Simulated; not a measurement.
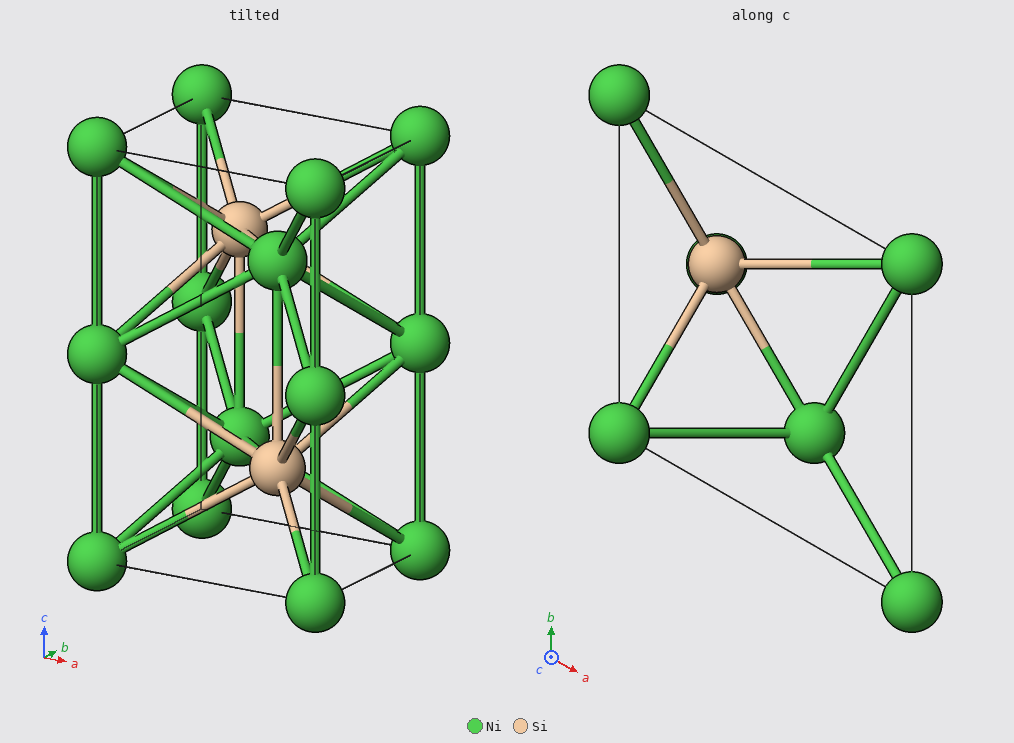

A ball-and-stick rendering, viewed slightly off an axis and along the c axis. The conventional unit cell is outlined; an atom on or near a face, edge or corner is repeated at each equivalent position.

In words:

Chemical formula SiNi₂. It is primitive hexagonal, space group P6_3/mmc (No. 194). The prototype is Ni₂In type. Content of the cell: 2 Si, 4 Ni (Z = 2). Each Si atom is coordinated by eleven Ni. Ni takes two kinds of site: 2c with six Ni and five Si; 2a with eight Ni and six Si. The bonds build a three-dimensional framework.

Origin of the cell: a structure listed in the Materials Project, with elements exchanged, so it need not be a known form of the compound. The final geometry of a relaxation with DFT PBE, scalar-relativistic, plane waves, PAW is shown.

Timing: the PBE cell relaxation behind this (12 atoms in its input) took 1.9 min of wall time on 2 threads of Intel Xeon at 2.7 GHz, with a peak memory of 1.3 GiB. The host was shared, and the program was a development build.
